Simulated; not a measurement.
Consider Al3Cu2.

The calculation's input:

```
crystal:
  lattice:
    - [4.0919516368, 0.0, 0.0]
    - [-2.0459758184, 3.5437340685, 0.0]
    - [0.0, 0.0, 4.9927787]
  atoms:
    - { symbol: Al, position: [0.0, 0.0, 0.0] }
    - { symbol: Al, position: [0.33333333, 0.66666667, 0.34992535] }
    - { symbol: Al, position: [0.66666667, 0.33333333, 0.65007465] }
    - { symbol: Cu, position: [0.33333333, 0.66666667, 0.83951213] }
    - { symbol: Cu, position: [0.66666667, 0.33333333, 0.16048787] }
basis:
  ecutwfc: 420
kpoints:
  mp_grid: { grid: [12, 12, 8] }
hamiltonian:
  xc: pbe
scf:
  occupations: { method: gaussian, width: 0.1 }
output:
  forces: true
  stress: true
  eigenvalues: true
  populations: true
  write_density: true
  write_potential: true
  elf: true
  volumetric_format: npy
```

Command:

```sh
dft run input.yaml --threads 1 --pin off --max-ram 2560MiB --backend cpu --events-out ev --progress --plain --runs-dir out
```

Below, planes, directions and counts refer to the conventional cell (a = 4.09 Å, b = 4.09 Å, c = 4.99 Å, α = 90.00°, β = 90.00°, γ = 120.00°).

Space group P-3m1; a structure from a database of computed crystals, not necessarily the ambient phase; computed pressure about 4 GPa in this cell; computed without spin polarisation.

Computed with an electronic-structure code, DFT PBE, scalar-relativistic, plane waves, PAW.

> What will maps of the valence pseudo-density and electron localisation function show?

Al–Cu (2.44 Å): ρ is about 0.33 e/Å³ halfway; the ELF peaks at about 0.70 between the atoms.
Al–Al (2.80 Å): ρ is about 0.23 e/Å³ halfway; the ELF peaks at about 0.70 between the atoms.
Al–Cu (2.49 Å): ρ is about 0.3 e/Å³ halfway; the ELF is about 0.45 at the midpoint.
Al–Cu (2.54 Å): the density is about 0.29 e/Å³ at the midpoint; the ELF peaks at about 0.65 between the atoms.

> Metal or insulator at this level of theory?

It has no gap at the Fermi level at this level of theory.

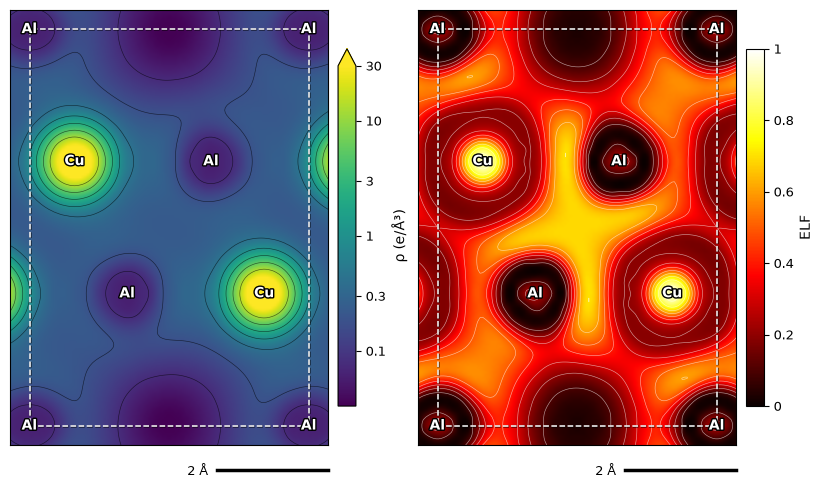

Computed valence pseudo-density and electron localisation function on the (110) plane of the conventional cell, in this order. 

In a PAW calculation such maps are meaningful between the atoms, not at the nuclei.

Time and hardware: a run of the PBE single point behind this (5 atoms in its input) needed 45 s (wall time) on one thread of Intel Xeon at 2.5 GHz (Skylake/Cascade Lake), with a peak memory of 0.48 GiB. The host was shared with other jobs. The program was a development build.
